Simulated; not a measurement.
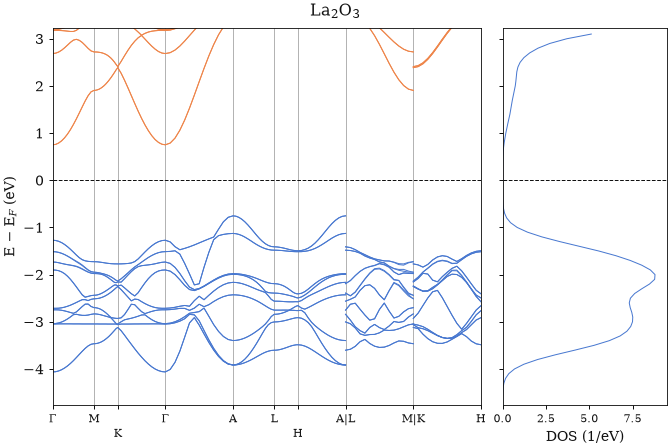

Band structure and density of states. Energies are counted from the Fermi level. The DOS curve is built from the levels of the k mesh with Gaussians 0.55 eV wide, which also blur the band edges; ripples of that width can come from the mesh.

### Which Bravais lattice do the labels of the path belong to?

A hexagonal (primitive) lattice: the path Γ–M–K–Γ–A–L–H–A|L–M|K–H runs through the special points of its Brillouin zone.

System: La$_{2}$O$_{3}$, space group P-62m, 5 atoms in the cell.

```cif
data_structure
_symmetry_space_group_name_H-M 'P 1'
_symmetry_Int_Tables_number 1
_cell_length_a 6.2668
_cell_length_b 6.2668
_cell_length_c 3.2998
_cell_angle_alpha 90.000
_cell_angle_beta 90.000
_cell_angle_gamma 120.000
_cell_volume 112.23
loop_
_atom_site_label
_atom_site_type_symbol
_atom_site_fract_x
_atom_site_fract_y
_atom_site_fract_z
_atom_site_occupancy
La1 La 0.66667 0.33333 0.50000 1
La2 La 0.33333 0.66667 0.50000 1
O1 O 0.50801 0.00000 0.00000 1
O2 O 0.00000 0.50801 0.00000 1
O3 O 0.49199 0.49199 0.00000 1
```

PBE, built-in PAW, spin-orbit coupling, no magnetisation, 5×5×8 k mesh, 420 eV cutoff.

### Metal, semiconductor or insulator, and what is the gap?

The bands leave a gap. The gap along this path is 1.51 eV and indirect, from the valence-band top at A to the conduction-band bottom at Γ; the smallest direct gap is 2.02 eV, at Γ.

### What are the direct gaps at K, M and Γ?

The direct gaps are 4.16 eV at K, 3.63 eV at M and 2.02 eV at Γ.

Semilocal functionals put the empty 4f levels of La too low. LDA, GGA and most meta-GGA functionals understate gaps. The usual form of La2O3 is the A type (P-3m1).

Time and hardware: the PBE band structure with spin-orbit coupling behind this (5 atoms in its input) took 84 s of wall time on 2 threads of Arm Neoverse V2, with a peak memory of 1 GiB. Launch command: `dft run input.yaml --threads 2 --pin off --max-ram 5632MiB --backend cpu --events-out ev --progress --plain --runs-dir out`. The host was shared, and the program was a development build.
